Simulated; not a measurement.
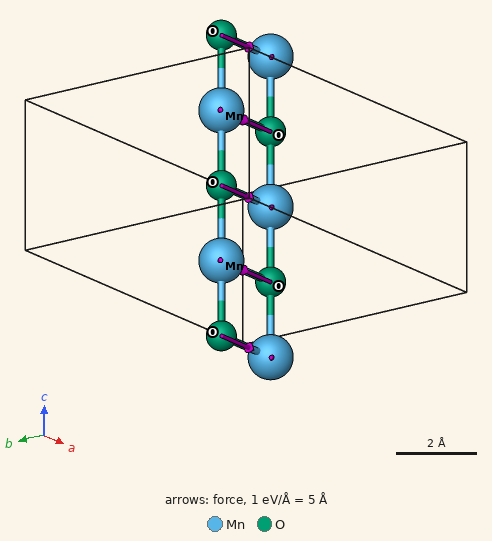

Starting geometry of a wire of composition MnO with the computed forces as purple arrows. The picture is a ball-and-stick view of the cell of the calculation, with the vacuum cut short, seen from a free direction.

Case: ladder chain of atoms.

The calculation used DFT PBE, scalar-relativistic, plane waves, PAW.

The input:
```yaml
crystal:
  lattice:
    - [11.1, 0.0, 0.0]
    - [0.0, 9.3, 0.0]
    - [0.0, 0.0, 3.9983954491]
  atoms:
    - { symbol: Mn, position: [0.4054433509, 0.5, 0.0], spin: 4.44 }
    - { symbol: O, position: [0.4054433509, 0.5, 0.5], spin: 0.5 }
    - { symbol: O, position: [0.5945566491, 0.5, 0.0], spin: 0.5 }
    - { symbol: Mn, position: [0.5945566491, 0.5, 0.5], spin: 4.44 }
basis:
  ecutwfc: 420
kpoints:
  mp_grid: { grid: [1, 1, 16] }
hamiltonian:
  xc: pbe
scf:
  occupations: { method: gaussian, width: 0.05 }
output:
  forces: true
  stress: true
  eigenvalues: true
  populations: true
  write_density: true
  write_potential: true
  elf: true
  volumetric_format: npy
magnetization:
  spin_polarized: true
relax:
  adjacent_minimum: "off"
  f_tol: 0.01
  max_steps: 45
  cell: { fix: [a, b, alpha, beta, gamma], stress_tol: 0.03 }
```

Command:
```bash
dft run input.yaml --threads 2 --pin off --max-ram 5120MiB --backend cpu --events-out ev --progress --plain --runs-dir out
```

**What follows when this structure is relaxed?**

It isn't relaxed: the largest force vector, on O atoms, is 0.28 eV/Å. The final displacements have little in common with the starting forces (cosine between the two patterns 0.23). Over 5 accepted moves (7 points after the start) the energy falls by 0.297 eV per cell of the calculation. The largest force component goes from 0.28 to 0.00036 eV/Å. The SCF was repeated twice at an unchanged geometry on a basis and grid sized afresh for the cell, which shifted the energy by 5.9 meV per cell of the calculation at most. The largest moves relative to the structure's centre, 0.077 Å, are those of Mn1 and Mn4. By element the largest moves are Mn 0.077 Å, O 0.011 Å. Along the periodic axis the drawn cell goes c 3.998 → 3.766 Å (−5.8 %). Some distances before and after: Mn1–O2 1.999 → 1.885 Å, Mn1–O3 2.099 → 2.166 Å. Among the angles between lasting bonds that change: O2–Mn1–O2 180.0° → 174.6°, Mn4–O3–Mn4 180.0° → 174.6°, O2–Mn1–O3 90.0° → 87.3°. The run may lie on a higher electronic state than the lowest, so the end point isn't shown to be the ground-state structure.

Time and hardware: the PBE cell relaxation behind this (4 atoms in its input) took 37 s of wall time on 2 threads of Intel Xeon 6975P-C (Granite Rapids), with a peak memory of 0.78 GiB. The host was shared, so the time is rough. The program was a development build.
